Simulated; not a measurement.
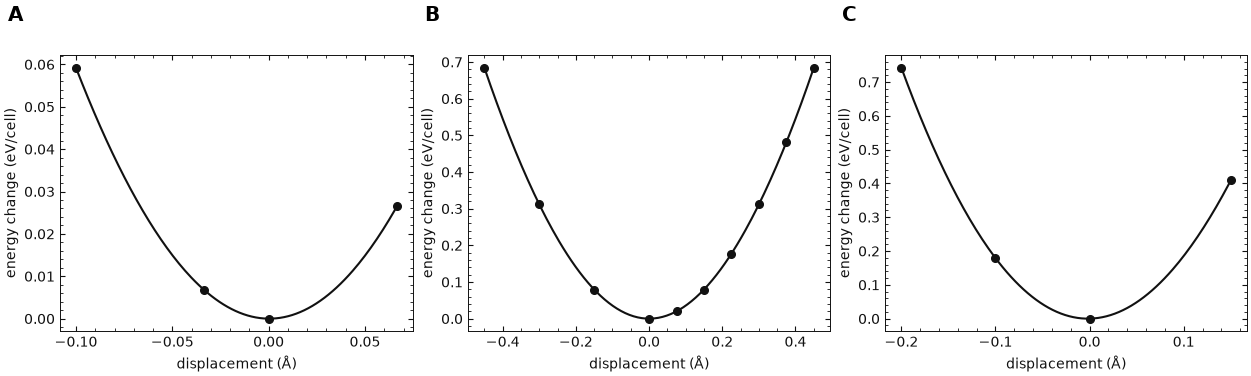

Each panel shows the energy change against displacement for one of these solids: NiO₂, P-3m1 (No. 164), 10.9 Å³/atom, direction [0.74905, 0.43246, 0.5019], moved atom 1; TiAl, Pm-3m (No. 221), 15.7 Å³/atom, direction [0.0, 0.0, 1.0], moved atom 5; W, Fm-3m (No. 225), 16.0 Å³/atom, direction [0.0, 0.0, 1.0], moved atom 1.

Calculation: one atom of a crystal moved along a line, all else fixed, by plane-wave density functional theory with PAW datasets, free energies less that of the undisturbed cell, pressure positive in compression; scalar-relativistic. Level: PBEsol, no spin polarisation.

### Match the panels to the solids.

A is W (energy change from 0.0000 eV/cell to 0.0592 eV/cell); B is TiAl (energy change from 0.0000 eV/cell to 0.6843 eV/cell); C is NiO₂ (energy change from 0.0000 eV/cell to 0.7422 eV/cell).

For NiO₂, limits of the calculation: run without spin, though Ni often carries a moment.

Cost: 15 of the runs behind this (PBEsol single point; inputs of 8 to 12 atoms) took 10 s to 2.5 min of wall time each (median 39 s), on one thread of various AMD EPYC and Intel Xeon processors. The hosts were shared, so the times are rough. The program was a development build.
